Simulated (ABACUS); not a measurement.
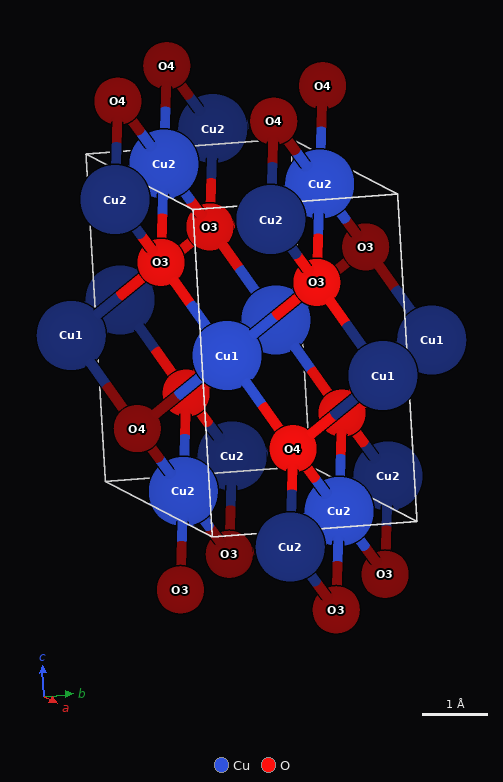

**Figure 1.** The structure (ball-and-stick view of the cell 2 times as large as that of the calculation, set on its symmetry axes, seen slightly off an axis; neighbours outside the cell are drawn fainter; atoms are numbered from 1 in the order of the input). Near neighbours in the crystal (not all of them lie inside the picture): Cu has 4 O at 1.95 to 1.96 Å; O has 4 Cu at 1.95 to 1.96 Å.

**Electronic-structure run, with input and output: CuO (part 1 of 2)**

CuO (C2/c, 4 atoms in the cell), computed with Kohn-Sham DFT of a periodic cell, r2SCAN, SG15 ONCV 1.2 PBE, no spin polarisation (ABACUS 3.10.1).

The structure derives from an entry of the Crystallography Open Database.

### Output
```
ABACUS v3.10.1

               Atomic-orbital Based Ab-initio Computation at UStc

 ------------------------------------------------------------------------------------

 READING GENERAL INFORMATION
                           global_out_dir = OUT.CuO/
                           global_in_card = INPUT
                               pseudo_dir = ./
                              orbital_dir =
                                    DSIZE = 4
                                    GSIZE = 1

 READING UNITCELL INFORMATION
                                    ntype = 2
                  lattice constant (Bohr) = 1.88973
              lattice constant (Angstrom) = 1

 READING ATOM TYPE 1
                               atom label = Cu
                      L=0, number of zeta = 1
                      L=1, number of zeta = 1
                      L=2, number of zeta = 1
             number of atom for this type = 2

 READING ATOM TYPE 2
                               atom label = O
                      L=0, number of zeta = 1
                      L=1, number of zeta = 1
                      L=2, number of zeta = 1
             number of atom for this type = 2

                        TOTAL ATOM NUMBER = 4
DIRECT COORDINATES
    atom                   x                   y                   z     mag                  vx                  vy                  vz
taud_Cu1            0.5000000000        0.0000000000        0.5000000000  0.0000        0.0000000000        0.0000000000        0.0000000000
taud_Cu2            0.0000000000        0.5000000000        0.0000000000  0.0000        0.0000000000        0.0000000000        0.0000000000
taud_O1            0.4184000000        0.5816000000        0.7500000000  0.0000        0.0000000000        0.0000000000        0.0000000000
taud_O2            0.5816000000        0.4184000000        0.2500000000  0.0000        0.0000000000        0.0000000000        0.0000000000

                          Volume (Bohr^3) = 273.577
                             Volume (A^3) = 40.5399

 Lattice vectors: (Cartesian coordinate: in unit of a_0)
             +2.34185             -1.7113                  +0
             +2.34185             +1.7113                  +0
            -0.850027                  +0            +5.05787
 Reciprocal vectors: (Cartesian coordinate: in unit of 2 pi/a_0)
            +0.213506           -0.292176           +0.035882
            +0.213506           +0.292176           +0.035882
                   -0                  -0           +0.197712
 The esolver type has been set to : ksdft_pw

                PAO radial cut off (Bohr) = 10

 Read in pseudopotential file is Cu_ONCV_PBE-1.2.upf
                     pseudopotential type = NC
          exchange-correlation functional = PBE
                 nonlocal core correction = 0
                        valence electrons = 19
                                     lmax = 2
                           number of zeta = 0
                     number of projectors = 6
                           L of projector = 0
                           L of projector = 0
                           L of projector = 1
                           L of projector = 1
                           L of projector = 2
                           L of projector = 2
 XC functional updated to : MGGA_X_R2SCAN+MGGA_C_R2SCAN
          exchange-correlation functional = MGGA_X_R2SCAN+MGGA_C_R2SCAN
                PAO radial cut off (Bohr) = 10

 Read in pseudopotential file is O_ONCV_PBE-1.2.upf
                     pseudopotential type = NC
          exchange-correlation functional = PBE
                 nonlocal core correction = 0
                        valence electrons = 6
                                     lmax = 1
                           number of zeta = 0
                     number of projectors = 4
                           L of projector = 0
                           L of projector = 0
                           L of projector = 1
                           L of projector = 1
 XC functional updated to : MGGA_X_R2SCAN+MGGA_C_R2SCAN
          exchange-correlation functional = MGGA_X_R2SCAN+MGGA_C_R2SCAN
     initial pseudo atomic orbital number = 0

 SETUP THE ELECTRONS NUMBER
            electron number of element Cu = 19
      total electron number of element Cu = 38
             electron number of element O = 6
       total electron number of element O = 12
            AUTOSET number of electrons:  = 50
                           occupied bands = 25
                                   NBANDS = 36
                                   NLOCAL = 36

%%%%%%%%%%%%%%%%%%%%%%%%%%%%%%%%%%%%%%%%%%%%%%%%%%%%%%%%%%%%%%%%%%%%%%%%%%%%%%%%%%%%%%%%%%%%%%%%%%%%%%%%%%
 Warning: the number of valence electrons in pseudopotential > 11 for Cu: [Ar] 3d10 4s1
 Pseudopotentials with additional electrons can yield (more) accurate outcomes, but may be less efficient.
 If you're confident that your chosen pseudopotential is appropriate, you can safely ignore this warning.
%%%%%%%%%%%%%%%%%%%%%%%%%%%%%%%%%%%%%%%%%%%%%%%%%%%%%%%%%%%%%%%%%%%%%%%%%%%%%%%%%%%%%%%%%%%%%%%%%%%%%%%%%%

 SETUP THE PLANE WAVE BASIS
 energy cutoff for charge/potential (unit:Ry) = 424
            fft grid for charge/potential = [ 36, 36, 64 ]
                        fft grid division = [ 1, 1, 1 ]
        big fft grid for charge/potential = [ 36, 36, 64 ]
                                     nbxx = 82944
                                     nrxx = 82944

 SETUP PLANE WAVES FOR CHARGE/POTENTIAL
                    number of plane waves = 40315
                         number of sticks = 953

 PARALLEL PW FOR CHARGE/POTENTIAL
     PROC   COLUMNS(POT)             PW
        1            953          40315
 --------------- sum -------------------
        1            953          40315
                            number of |g| = 10442
                                  max |g| = 38.353
                                  min |g| = 0

----------- Double Check Mixing Parameters Begin ------------
mixing_type: broyden
mixing_beta: 0.7
mixing_gg0: 1
mixing_gg0_min: 0.1
mixing_ndim: 8
----------- Double Check Mixing Parameters End ------------

 LATTICE VECTORS: (CARTESIAN COORDINATE: IN UNIT OF A0)
             +2.34185             -1.7113                  +0
             +2.34185             +1.7113                  +0
            -0.850027                  +0            +5.05787
                       right hand lattice = 1
                                   NORM_A = 2.90048
                                   NORM_B = 2.90048
                                   NORM_C = 5.1288
                           ALPHA (DEGREE) = 97.6901
                           BETA  (DEGREE) = 97.6901
                           GAMMA (DEGREE) = 72.3147

 The lattice vectors have been changed (STRU_SIMPLE.cif)

(for optimal symmetric configuration:)
                             BRAVAIS TYPE = 13
                     BRAVAIS LATTICE NAME = 13. Monoclinic A (base-center)
                                    ibrav = 13
                                    IBRAV = 13
                                  BRAVAIS = BASE CENTERED MONOLINIC CELL
                       LATTICE CONSTANT A = 4.6837
                                B/A RATIO = 0.730747
                                C/A RATIO = 2.11498
                                COS(BETA) = -0.859825
Original cell was already a primitive cell.
                        ROTATION MATRICES = 4
              PURE POINT GROUP OPERATIONS = 2
                   SPACE GROUP OPERATIONS = 4
                                       C2 = 0
                                       C3 = 0
                                       C4 = 0
                                       C6 = 0
                                       S1 = 0
                                       S3 = 0
                                       S4 = 0
                                       S6 = 0
                              POINT GROUP = S_2
                                       C2 = 1
                                       C3 = 0
                                       C4 = 0
                                       C6 = 0
                                       S1 = 1
                                       S3 = 0
                                       S4 = 0
                                       S6 = 0
               POINT GROUP IN SPACE GROUP = C_2h

 SETUP K-POINTS
                                    nspin = 1
                   Input type of k points = Monkhorst-Pack(Gamma)
                                   nkstot = 108
                       right hand lattice = 1
(for reciprocal lattice: )
                             BRAVAIS TYPE = 13
                     BRAVAIS LATTICE NAME = 13. Monoclinic A (base-center)
                                    ibrav = 13
                       right hand lattice = 1
(for k-lattice: )
                             BRAVAIS TYPE = 13
                     BRAVAIS LATTICE NAME = 13. Monoclinic A (base-center)
                                    ibrav = 13
                       right hand lattice = 1
                        ROTATION MATRICES = 4
                               nkstot_ibz = 34
K-POINTS REDUCTION ACCORDING TO SYMMETRY
     IBZ    DIRECT_X    DIRECT_Y    DIRECT_Z  WEIGHT  ibz2bz
       1  0.00000000  0.00000000  0.00000000  0.0093       0
       2  0.16666667  0.00000000  0.00000000  0.0370       1
       3  0.33333333  0.00000000  0.00000000  0.0370       2
       4  0.50000000  0.00000000  0.00000000  0.0185       3
       5  0.16666667  0.16666667  0.00000000  0.0185       7
       6  0.33333333  0.16666667  0.00000000  0.0370       8
       7  0.50000000  0.16666667  0.00000000  0.0370       9
       8 -0.16666667  0.33333333  0.00000000  0.0370      10
       9 -0.16666667  0.16666667  0.00000000  0.0185      11
      10  0.33333333  0.33333333  0.00000000  0.0185      14
      11  0.50000000  0.33333333  0.00000000  0.0370      15
      12 -0.33333333  0.33333333  0.00000000  0.0185      16
      13  0.50000000  0.50000000  0.00000000  0.0093      21
      14  0.00000000  0.00000000  0.33333333  0.0185      36
      15  0.16666667  0.00000000  0.33333333  0.0370      37
      16  0.33333333  0.00000000  0.33333333  0.0370      38
      17  0.50000000  0.00000000  0.33333333  0.0370      39
      18 -0.33333333  0.00000000  0.33333333  0.0370      40
      19 -0.16666667  0.00000000  0.33333333  0.0370      41
      20  0.16666667  0.16666667  0.33333333  0.0185      43
      21  0.33333333  0.16666667  0.33333333  0.0370      44
      22  0.50000000  0.16666667  0.33333333  0.0370      45
      23 -0.33333333  0.16666667  0.33333333  0.0370      46
      24 -0.16666667  0.16666667  0.33333333  0.0370      47
      25  0.33333333  0.33333333  0.33333333  0.0185      50
      26  0.50000000  0.33333333  0.33333333  0.0370      51
      27 -0.33333333  0.33333333  0.33333333  0.0370      52
      28 -0.16666667  0.33333333  0.33333333  0.0370      53
      29  0.50000000  0.50000000  0.33333333  0.0185      57
      30  0.50000000  0.33333333 -0.33333333  0.0370      58
[... 4 further k points ...]

                               nkstot now = 34
[... K-POINTS DIRECT COORDINATES: 34 rows ...]

           k-point number in this process = 9
       minimum distributed K point number = 8
[... stars of the k points ...]

[... K-POINTS CARTESIAN COORDINATES: 9 rows ...]

[... K-POINTS DIRECT COORDINATES: 9 rows ...]

 SETUP PLANE WAVES FOR WAVE FUNCTIONS
     energy cutoff for wavefunc (unit:Ry) = 106
              fft grid for wave functions = [ 36, 36, 64 ]
                    number of plane waves = 6003
                         number of sticks = 273

 PARALLEL PW FOR WAVE FUNCTIONS
     PROC   COLUMNS(POT)             PW
        1            273           6003
 --------------- sum -------------------
        1            273           6003

 SETUP NONLOCAL PSEUDOPOTENTIALS IN PLANE WAVE BASIS
 Cu non-local projectors:
 projector 1 L=0
 projector 2 L=0
 projector 3 L=1
 projector 4 L=1
 projector 5 L=2
 projector 6 L=2
 O non-local projectors:
 projector 1 L=0
 projector 2 L=0
 projector 3 L=1
 projector 4 L=1
      TOTAL NUMBER OF NONLOCAL PROJECTORS = 52

 Init Non-Local PseudoPotential table :
 Init Non-Local-Pseudopotential done.

                                     npwx = 5053

 -------------------------------------------
 SELF-CONSISTENT
 -------------------------------------------
                                 init_chg = atomic

 PW ALGORITHM --------------- ION=   1  ELEC=   1--------------------------------

 Notice: Threshold on eigenvalues was too large.
 hsover_error=0.5 > DRHO=0.303145
 Origin diag ethr = 0.01
 New diag ethr = 0.00060629

 Density error is 0.300538823182
                          Error Threshold = 0.000606290301241
----------------------------------------------------------
     Energy           Rydberg                 eV
----------------------------------------------------------
 E_KohnSham     -794.0982065093      -10804.2603801070
 E_Harris       -789.7262834954      -10744.7773159008
 E_Fermi        0.8209133105         11.1690985869
----------------------------------------------------------

 PW ALGORITHM --------------- ION=   1  ELEC=   2--------------------------------

 Density error is 0.186579148908
                          Error Threshold = 0.000601077646364
----------------------------------------------------------
     Energy           Rydberg                 eV
----------------------------------------------------------
 E_KohnSham     -794.1767342117      -10805.3288043111
 E_Harris       -788.4760633340      -10727.7671979513
 E_Fermi        0.9109870157         12.3946142174
----------------------------------------------------------

 PW ALGORITHM --------------- ION=   1  ELEC=   3--------------------------------

 Density error is 0.0505654582658
                          Error Threshold = 0.000373158297816
----------------------------------------------------------
     Energy           Rydberg                 eV
----------------------------------------------------------
 E_KohnSham     -794.2544402680      -10806.3860494455
 E_Harris       -798.0782266256      -10858.4113318436
 E_Fermi        0.9197836921         12.5142991407
----------------------------------------------------------

 PW ALGORITHM --------------- ION=   1  ELEC=   4--------------------------------

 Density error is 0.00131773630258
                          Error Threshold = 0.000101130916532
----------------------------------------------------------
     Energy           Rydberg                 eV
----------------------------------------------------------
 E_KohnSham     -794.2695678172      -10806.5918703109
 E_Harris       -793.5214947393      -10796.4138139316
 E_Fermi        0.9021408435         12.2742558695
----------------------------------------------------------

 PW ALGORITHM --------------- ION=   1  ELEC=   5--------------------------------

 Density error is 0.000135509116451
                          Error Threshold = 2.63547260515e-06
----------------------------------------------------------
     Energy           Rydberg                 eV
----------------------------------------------------------
 E_KohnSham     -794.2699288692      -10806.5967826763
 E_Harris       -794.1549424975      -10805.0323128290
 E_Fermi        0.9106601944         12.3901675853
```
